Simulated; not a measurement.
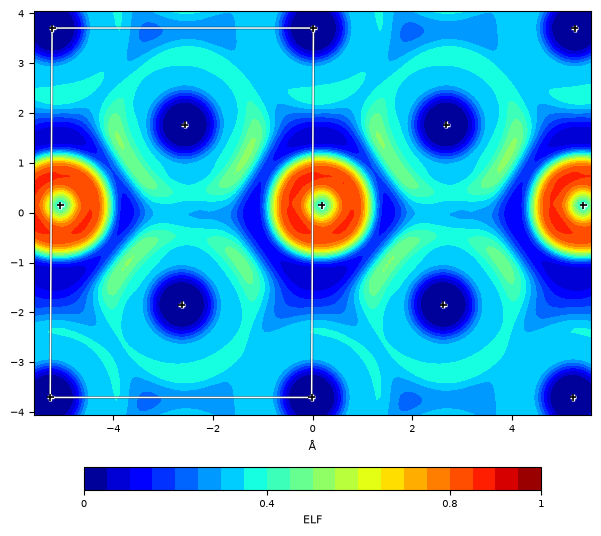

The ELF on a plane through atoms (crosses mark nuclei in the plane).

Computed with an electronic-structure code, DFT PBE, scalar-relativistic, plane waves, PAW.

Candidates:
A. YSn3, a = 5.22 Å, b = 5.25 Å, c = 5.25 Å, α = 119.66°, β = 90.14°, γ = 119.35°. Space group P1; a structure from a database of computed crystals, not necessarily the ambient phase; changed on purpose from its base cell (all atoms moved at random, cell strained at random); not relaxed (largest force 1.1 eV/Å); computed pressure about 6 GPa in this cell; computed without spin polarisation.
B. Mg, a = 4.66 Å, b = 4.66 Å, c = 4.66 Å, α = 90.00°, β = 90.00°, γ = 90.00°. Space group Fm-3m; a structure from a database of computed crystals, not necessarily the ambient phase; changed on purpose from its base cell (strained and moved within a subgroup); computed pressure about −3 GPa in this cell.
C. AlN, a = 3.31 Å, b = 4.19 Å, c = 3.31 Å, α = 90.00°, β = 120.00°, γ = 90.00°. Space group Pm; a structure from a database of computed crystals, not necessarily the ambient phase; changed on purpose from its base cell (one atom moved); not relaxed (largest force 0.8 eV/Å).

Question: Which candidate gave the map?

Answer: Candidate A: YSn3 on the (101) plane of the conventional cell, which holds Y and Sn. Y–Sn (2.97 Å): the ELF is about 0.40 at the midpoint. Y–Sn (3.15 Å): the ELF peaks at about 0.50 in the valence shell of Sn, 1.4 Å from its nucleus, and drops to about 0.15 between the two atoms: no shared electron pair shows on this line.

Run times: 3 timed runs behind this (PBE single point) needed 4.7 s to 2.8 min of wall time each, on one thread (processor not recorded). Launch command: `dft run input.yaml --threads 1 --pin off --max-ram 1331MiB --backend cpu --events-out ev --progress --plain --runs-dir out`. The program was a development build.
